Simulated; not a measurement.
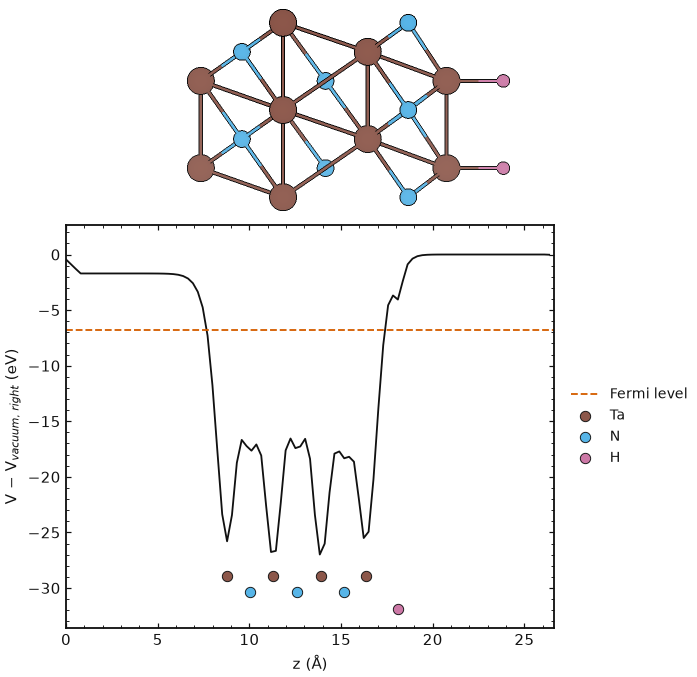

Plane-averaged electrostatic potential energy of an electron across the slab; circles at the bottom mark the heights of the atoms (positions after relaxation). The structure is drawn too.

This input was run:

```
crystal:
  lattice:
    - [3.1088180366, 0.0, 0.0]
    - [-1.5544090183, 2.6923153954, 0.0]
    - [0.0, 0.0, 26.6150178928]
  atoms:
    - { symbol: Ta, position: [0.3333333333, 0.6666666667, 0.3193685623] }
    - { symbol: "N", position: [0.6666666667, 0.3333333333, 0.3670547842] }
    - { symbol: Ta, position: [0.0, 0.0, 0.4147410061] }
    - { symbol: "N", position: [0.3333333333, 0.6666666667, 0.4629193426] }
    - { symbol: Ta, position: [0.6666666667, 0.3333333333, 0.5111939782] }
    - { symbol: "N", position: [0.0, 0.0, 0.5584016854] }
    - { symbol: Ta, position: [0.3333333333, 0.6666666667, 0.6038236704] }
    - { symbol: H, position: [0.3333333333, 0.6666666667, 0.6797206699] }
basis:
  ecutwfc: 500
kpoints:
  mp_grid: { grid: [9, 9, 1] }
hamiltonian:
  xc: r2scan
scf:
  occupations: { method: gaussian, width: 0.1 }
output:
  forces: true
  eigenvalues: true
  write_density: true
  write_potential: true
  elf: true
  volumetric_format: npy
relax:
  adjacent_minimum: "off"
  f_tol: 0.03
  max_steps: 70
  constraints: [{ sites: [0, 1, 2] }]
efield:
  axis: 3
  dipole_correction: true
  ramp_width: 0.04
```

Launched with:
```bash
dft run input.yaml --threads 2 --pin off --max-ram 5120MiB --backend cpu --events-out ev --progress --plain --runs-dir out
```

**Read off the work function of each face.**

The work function is 6.82 eV at the right face and 5.11 eV at the left.

**Do the two faces differ, and what does that say about the slab's dipole?**

The vacuum level is 1.70 eV higher at the right than at the left, so the slab carries a dipole along its normal; the ramp in the vacuum, at or near the edge of the plot, is the dipole correction that keeps each side flat.

**How thick are slab and vacuum?**

The outermost atoms are 9.3 Å apart, which leaves 17.3 Å of vacuum in a cell 26.6 Å high.

Spin-orbit coupling is left out, which matters for Ta.

The r2SCAN relaxation behind this (8 atoms in its input) took 83 s (wall time) on 2 threads of Intel Xeon 6975P-C (Granite Rapids), with a peak memory of 1 GiB. The host was shared, and the program was a development build.
